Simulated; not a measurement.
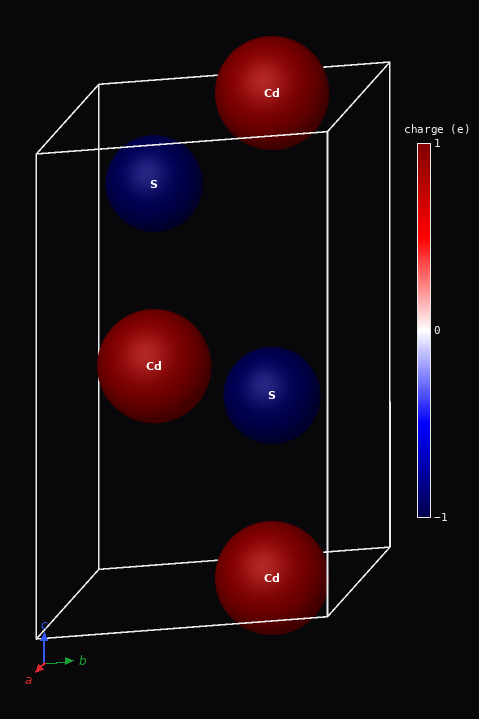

Spheres-only drawing of the structure, looking slightly off an axis. One simulation cell is framed, with atoms on its boundary repeated. The atoms of this CdS cell are coloured by their Bader charge.

Electronic-structure method: DFT r2SCAN, scalar-relativistic, plane waves, PAW. Parameters: wavefunction cutoff 500 eV, k-points on a 6×6×4 grid, Gaussian smearing of 0.02 eV, no spin polarisation.

Give the charges by element.

Most positive: Cd; most negative: S. Charges: about Cd +0.9 e; S -0.9 e.

The structure comes from a structure as deposited in the Crystallography Open Database. Earlier steps of the study, as a rule a relaxation of our own, may have changed the cell and positions, so they can lie some per cent off the listed ones. An electronic-structure calculation with the program was run on it.

Cost: the r2SCAN single point behind this (4 atoms in its input) needed 92 s (wall time) on one thread of Arm Neoverse V2, with a peak memory of 0.68 GiB. The host was shared with other jobs. The program was a development build.
